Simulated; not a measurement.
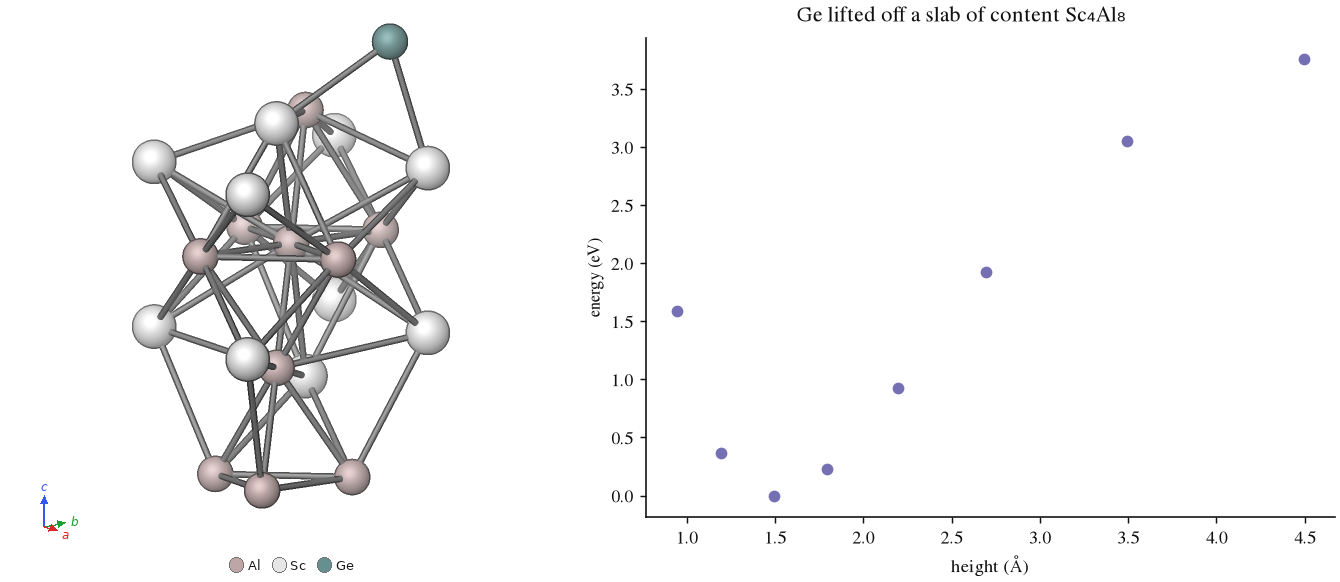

The figure shows the energy against height for Ge lifted off a slab of content Sc₄Al₈. The slab (repeated in the plane, vacuum cut away) is drawn beside the plot.

Structure:
```yaml
crystal:
  lattice:
    - [5.36450, 0.00000, 0.00000]
    - [-2.68230, 4.64580, 0.00000]
    - [0.00000, 0.00000, 26.11770]
  atoms:
    - { symbol: Al, position: [0.83333, 0.16667, 0.32545] }
    - { symbol: Al, position: [0.83333, 0.66667, 0.32545] }
    - { symbol: Al, position: [0.33333, 0.16667, 0.32545] }
    - { symbol: Sc, position: [0.33333, 0.66667, 0.38834] }
    - { symbol: Al, position: [0.66667, 0.33333, 0.40930] }
    - { symbol: Sc, position: [0.00000, 0.00000, 0.43027] }
    - { symbol: Al, position: [0.49909, 0.50091, 0.49474] }
    - { symbol: Al, position: [0.49909, 0.99819, 0.49474] }
    - { symbol: Al, position: [0.00181, 0.50091, 0.49474] }
    - { symbol: Sc, position: [0.00000, 0.00000, 0.55287] }
    - { symbol: Al, position: [0.33333, 0.66667, 0.58639] }
    - { symbol: Sc, position: [0.66667, 0.33333, 0.59115] }
    - { symbol: Ge, position: [0.91667, 0.83333, 0.64836] }
```

How it was computed, with an electronic-structure code: energy and normal force of an adatom against its height over the highest atom of the given rigid slab, above the lowest point of a coarse grid of places, energies count from that point, plane waves with PAW datasets, Γ-centred k mesh. Level: PBE, no spin polarisation.

```
       setting             value
   wave cutoff            420 eV
        k mesh             6×6×1
   occupations          Gaussian
smearing width            0.1 eV
      boundary  dipole corrected
     adsorbate                Ge
```

From this curve and the settings, what does the calculation give for the force along normal at the same points?

The force along normal goes from 7.476 eV/Å at height 0.944 Å to −0.394 eV/Å at 4.494 Å, not monotonically, with a low of −2.005 eV/Å at 2.194 Å, and changes sign near 1.49 Å.

```csv
height (Å),force along normal (eV/Å)
0.944,7.476
1.194,2.790
1.494,-0.001
1.794,-1.338
2.194,-2.005
2.694,-1.815
3.494,-1.053
4.494,-0.394
```

Note: no spin polarisation, a magnetic state may lie lower; without spin the lifted atom lies too high; xc potential rough in thin density.

Wall times with 13 atoms in the input: PBE single point (7 runs), 32 to 45 s each; PBE relaxation, 2.9 min. They ran on 2 threads of Intel Xeon Platinum 8259CL (Skylake/Cascade Lake). Launch command: `dft run input.yaml --threads 2 --pin off --max-ram 5120MiB --backend cpu --events-out ev --progress --plain --runs-dir out`. This isn't a like-for-like benchmark. The hosts were shared with other jobs. The program was a development build.
